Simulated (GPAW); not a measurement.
Input of the run:

```python
from ase import Atoms
from ase.dft.bandgap import bandgap
from ase.io import write
from ase.units import GPa
from gpaw import GPAW, PW, setup_paths

setup_paths.insert(0, '.')

atoms = Atoms(['Si', 'Si', 'Si', 'Si'],
              cell=[[3.8696306351, 0.0, 0.0],
                    [-1.9348153176, 3.3511984333, 0.0],
                    [0.0, 0.0, 6.3326220002]],
              scaled_positions=[[0.6666666667, 0.3333333333, 0.9369905],
                                [0.3333333333, 0.6666666667, 0.4369905],
                                [0.6666666667, 0.3333333333, 0.5630095],
                                [0.3333333333, 0.6666666667, 0.0630095]],
              pbc=True)

calc = GPAW(mode=PW(600),
            xc='PBEsol',
            kpts={'size': (6, 6, 3), 'gamma': True},
            occupations={'name': 'fermi-dirac', 'width': 0.05},
            nbands=18,
            convergence={'density': 1e-05, 'energy': 1e-05},
            maxiter=150,
            txt='gpaw.txt')
atoms.calc = calc
energy = atoms.get_potential_energy()
forces = atoms.get_forces()
stress = atoms.get_stress()
calc.write('gs.gpw')
write('result.traj', atoms)
print(f'Energy: {energy:.6f} eV')
print('Forces (eV/A):')
print(forces.round(4))
print('Stress (GPa):', (stress / GPa).round(3))
print('Fermi level:', round(calc.get_fermi_level(), 4), 'eV')
print(f'Gap: {bandgap(calc)[0]:.4f} eV, direct: {bandgap(calc, direct=True)[0]:.4f} eV')

path = atoms.cell.bandpath('GMKGALHA,LM,KH', npoints=60, eps=1e-4)
bs_calc = calc.fixed_density(kpts=path, symmetry='off', nbands=33,
                             convergence={'bands': 'CBM+6.0', 'eigenstates': 1e-6}, txt='bands.txt')
bs = bs_calc.band_structure()
bs.write('bs.json')
print(f'Gap on the path: {bandgap(bs_calc)[0]:.4f} eV')
```

System: hexagonal-diamond (lonsdaleite-type) Si, space group P6_3/mmc, 4 atoms in the cell.

Level of theory: PBEsol, PAW data sets generated in the run's folder for this functional, no spin polarisation, no spin-orbit coupling, 6×6×3 k mesh, 600 eV cutoff; code GPAW 26.7.0.

What does the calculation give for the electronic structure? The path is Γ–M–K–Γ–A–L–H–A|L–M|K–H.

The material is gapped. The gap along this path is 0.30 eV and indirect, from the valence-band top at Γ to the conduction-band bottom at M; the smallest direct gap is 0.79 eV, at Γ. Two bands meet at the valence-band top at Γ: it is doubly degenerate (spin aside). The top valence band spans 3.4 eV and the lowest conduction band 2.3 eV. The direct gaps are 2.55 eV at A, 3.23 eV at L and 0.79 eV at Γ.

The cell is under a strain of +1 % (biaxial xy). LDA, GGA and most meta-GGA functionals understate gaps.

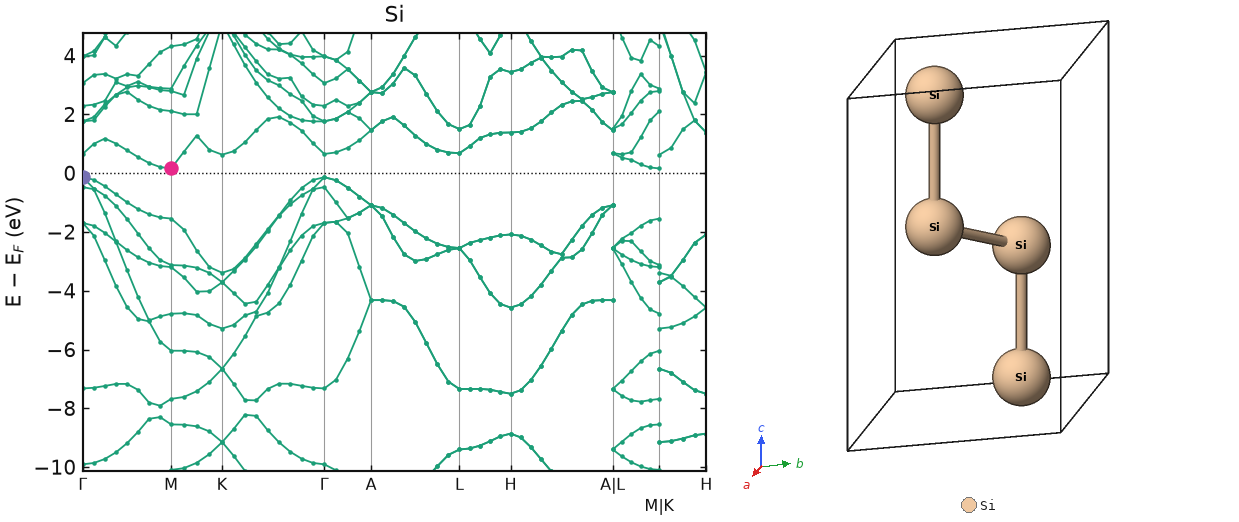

Band structure, beside the structure. Energies are counted from the Fermi level.

Timing: the PBEsol band structure behind this (4 atoms in its input) took 64 s (wall time) on one thread of Arm Neoverse V1. The host was shared with other jobs, which can slow a run.
